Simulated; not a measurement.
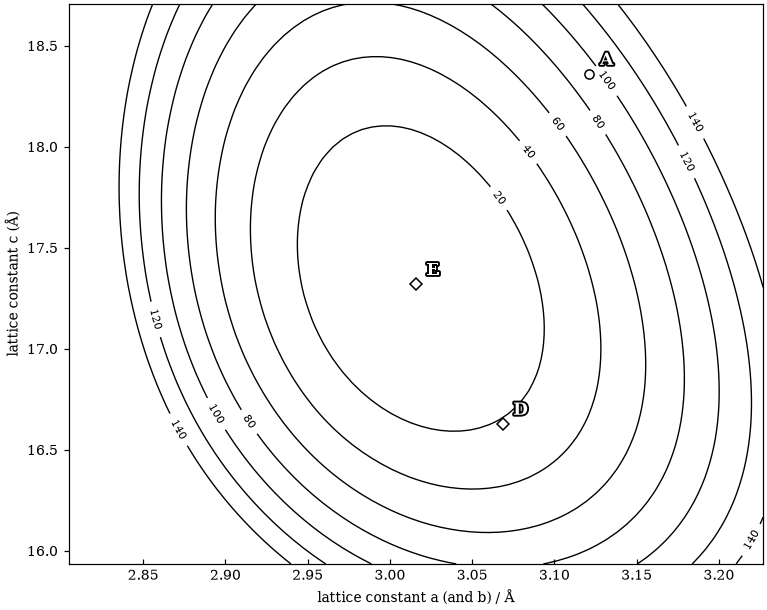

Al₂O₃ (R3m, No. 160; 5 atoms in the cell). The energy is mapped over the lattice constants a and c of the conventional cell. First axis: lattice constant a (and b). Second axis: lattice constant c. Nothing is relaxed (fractional coordinates fixed). The grid has 9 × 9 points. Points are written as (first, second). Energies: meV/atom, counted from the lowest grid point. Method: DFT PBEsol, scalar-relativistic, plane waves, PAW. Settings: cutoff 520 eV, k-mesh 9×9×9, gaussian smearing 0.05 eV, no spin polarisation.

Drawn: contour lines labelled in meV/atom (none above 140), lettered points. Between grid points the surface is interpolated.

**What kind of point is each of A, E: minimum, saddle, maximum or slope?**

A: on a slope; E: minimum. (In these two coordinates alone; a stationary point may lie a little off the grid point.)

**Rank the lettered points by energy, lowest first.**

E (0 meV/atom), D (21 meV/atom), A (93 meV/atom).

PAW datasets: the set soft_1.

The run behind this (5 atoms in its input) needed 5.6 min (wall time) on one thread of Intel Xeon 6975P-C (Granite Rapids). Command: `dft run input.yaml --threads 1 --pin off --max-ram 2048MiB --backend cpu --events-out ev --progress --plain --runs-dir out`. The host was shared, and the program was a development build.
